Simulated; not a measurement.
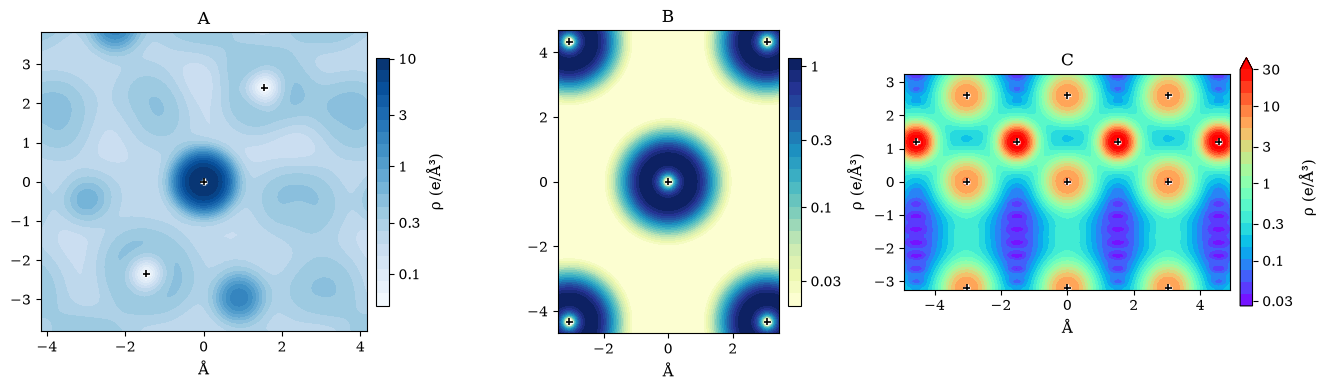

The valence electron density of 3 systems, each on a plane through atoms (crosses mark nuclei in the plane).

Computed with Kohn-Sham DFT of a periodic cell, PBE, built-in PAW.

System 1: Ga2O3, the (100) plane of the conventional cell. Space group C2/m; computed pressure about 10 GPa in this cell.

```
Ga O
1.0
    12.21400    0.00000    0.00000
     0.00000    3.03710    0.00000
    -1.38599    0.00000    5.63001
Ga O
8 12
Cartesian
  3.2184 0.0000 3.8621
  9.3254 1.5186 3.8621
  1.5026 1.5186 1.7679
  7.6096 0.0000 1.7679
  4.7170 1.5186 1.1564
  10.8240 0.0000 1.1564
  0.0041 0.0000 4.4736
  6.1111 1.5186 4.4736
  -0.9803 1.5186 4.1853
  5.1267 0.0000 4.1853
  5.7013 0.0000 1.4447
  11.8083 1.5186 1.4447
  3.3849 1.5186 2.4592
  9.4919 0.0000 2.4592
  1.3361 0.0000 3.1708
  7.4431 1.5186 3.1708
  2.8640 1.5186 5.0118
  8.9710 0.0000 5.0118
  1.8570 0.0000 0.6182
  7.9640 1.5186 0.6182
```

System 2: Cs, the (101) plane of the conventional cell. Space group Im-3m; a cell that goes back to a database of computed crystals (as listed there, or changed since), not necessarily the ambient phase.

```xyz
2
Lattice="6.1292 0.0000 0.0000 0.0000 6.1292 0.0000 0.0000 0.0000 6.1292" Properties=species:S:1:pos:R:3 pbc="T T T"
Cs    0.0000    0.0000    0.0000
Cs    3.0646    3.0646    3.0646
```

System 3: TiSi2, the (111) plane of the conventional cell. Space group P1; a structure from a database of computed crystals, not necessarily the ambient phase; changed on purpose from its base cell (atoms moved at random by about 0.05 A); not relaxed (largest force 1.1 eV/Å); computed pressure about 3 GPa in this cell.

```
Ti Si
1.0
    -2.38951    4.11752    0.00000
    -2.38951   -4.11752    0.00000
     2.38951    0.00000    4.26290
Ti Si
2 4
Direct
  0.72981 0.24548 0.49582
  0.50981 0.51188 0.00361
  0.41190 0.59878 0.50053
  0.08792 0.91094 0.50376
  0.15524 0.83538 0.00909
  0.85264 0.17242 0.00211
```

**Match each panel to its system.**

Panel A is system 3, TiSi2: the plane holds Ti and Si. Panel B is system 2, Cs: the plane holds Cs. Cs–Cs (5.31 Å): ρ at the midpoint is about 0.01 e/Å³. Panel C is system 1, Ga2O3: the plane holds Ga and O. Ga–O (1.94 Å): ρ is about 0.68 e/Å³ halfway.

Time and hardware: 3 timed runs behind this (PBE single point) needed 1.6 to 25 s of wall time each, on 1 to 2 threads of Arm Neoverse V1 or Intel Xeon at 2.3 GHz. Launch command of the longest: `dft run input.yaml --threads 1 --pin off --max-ram 3584MiB --backend cpu --events-out ev --progress --plain --runs-dir out`. The hosts were shared with other jobs. The program was a development build.
